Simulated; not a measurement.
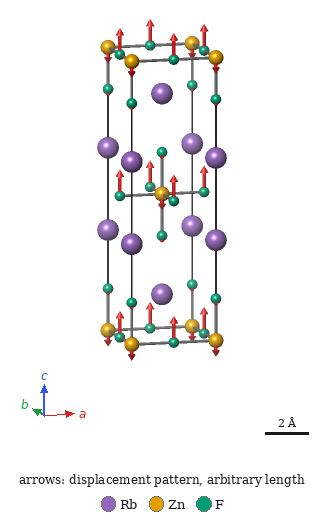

One vibrational mode of a crystal of Rb$_{2}$ZnF$_{4}$ at the zone centre. The red arrows are the displacements of the atoms (eigenvector over the root of the mass), of arbitrary overall length and sign. The picture is a ball-and-stick view of the conventional cell (2 times the calculation's cell), seen slightly off an axis. Lengths and directions refer to the drawn axes. Only the shorter bonds are drawn.

The calculation used DFT PBEsol, scalar-relativistic, plane waves, PAW.

The input:
```yaml
crystal:
  lattice:
    - [-2.069273595, 2.069273595, 6.7924953768]
    - [2.069273595, -2.069273595, 6.7924953768]
    - [2.069273595, 2.069273595, -6.7924953768]
  atoms:
    - { symbol: Rb, position: [0.3547115773, 0.3547115773, 0.0] }
    - { symbol: Rb, position: [0.6452884227, 0.6452884227, 0.0] }
    - { symbol: Zn, position: [0.0, 0.0, 0.0] }
    - { symbol: F, position: [0.1477092388, 0.1477092388, 0.0] }
    - { symbol: F, position: [0.8522907612, 0.8522907612, 0.0] }
    - { symbol: F, position: [0.5, 0.0, 0.5] }
    - { symbol: F, position: [0.0, 0.5, 0.5] }
basis:
  ecutwfc: 420
kpoints:
  mp_grid: { grid: [8, 8, 8] }
hamiltonian:
  xc: pbesol
scf:
  occupations: { method: gaussian, width: 0.05 }
output:
  eigenvalues: true
phonons:
  method: fd
  supercell: [1, 1, 1]
  amplitude: 0.02
  eigenvectors: true
  dielectric: false
```

Run as
```bash
dft run input.yaml --threads 2 --pin off --max-ram 5120MiB --backend cpu --events-out ev --progress --plain --runs-dir out
```

Frequencies are those without the non-analytic (LO–TO) term.

Describe the mode and give its frequency.

Answer. This is the A₂u mode at 253 cm⁻¹, optical level 9 of 12, counted from below, infrared-active by symmetry. The Rb atoms hardly move; the F (4c) sublattice moves against the Zn and F (4e) sublattices, along c; the kinetic energy is shared as F 73 %, Zn 27 %.

The PBEsol phonon run behind this took 3.8 min (wall time) on 2 threads of Arm Neoverse V1, with a peak memory of 0.81 GiB. The host was shared, and the program was a development build.
